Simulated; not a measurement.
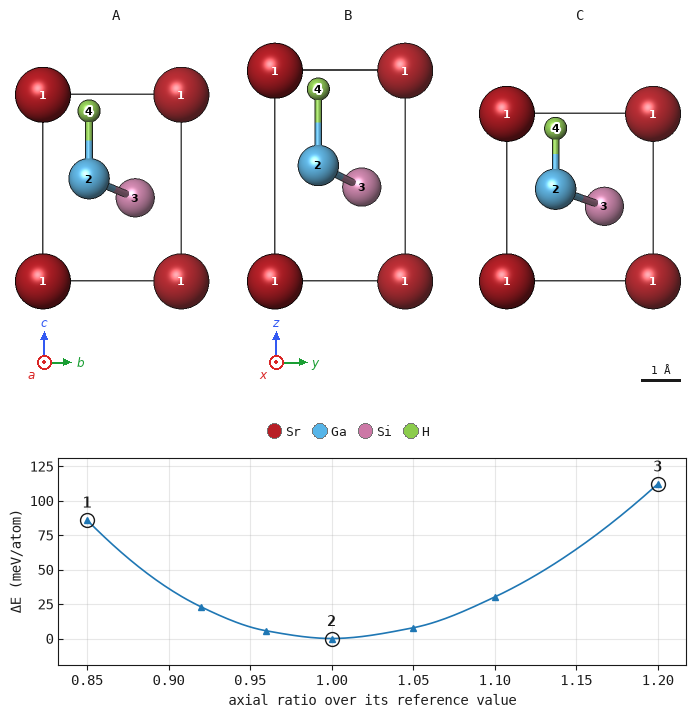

Energy scan for solid SrGaSiH (P3m1), in which the ratio of the cell's length along z to its lengths across, counted as 1 for the reference, is changed at fixed volume (a c/a path), with the atoms kept at their fractional coordinates. x, y and z are the Cartesian axes of the input. The frames are shuffled; the numbered points of the plot belong to them. Style: ball-and-stick. Shown: the cell of the calculation, repeated 2 × 1 × 1 with one cell outlined, along the a axis.

All numbers below come from DFT PBEsol, scalar-relativistic, plane waves, PAW. (plane-wave cutoff 420 eV; k-point mesh 12 × 12 × 8; occupations gaussian; smearing width 0.03 eV; no spin polarisation). Energies (free energies at the smearing named) are counted from the relaxed crystal.

Match the frames to the points.

Answer. Point 1 is frame C (the relative ratio 0.85, 86.0 meV/atom); 2 is frame A (the relative ratio 1.00, 0.0 meV/atom); 3 is frame B (the relative ratio 1.20, 112.1 meV/atom). Of the computed points the lowest is at the relative ratio 1.00, 0.0 meV/atom. The distortion keeps the space group P3m1. At the relative ratio 1.20 the cell of the drawing goes a 4.149 → 3.905 Å, b 4.149 → 3.905 Å, c 4.844 → 5.470 Å. The band gap on the mesh, 0.27 eV in the reference, closes at 1.20.

Run times: 7 of the runs behind this (PBEsol single point; inputs of 4 atoms) took 30 to 57 s of wall time each (median 43 s), on one thread of Intel Xeon at 2.5 GHz (Skylake/Cascade Lake). Launch command: `dft run input.yaml --threads 1 --pin off --max-ram 2560MiB --backend cpu --events-out ev --progress --plain --runs-dir out`. The hosts were shared with other jobs. The program was a development build.
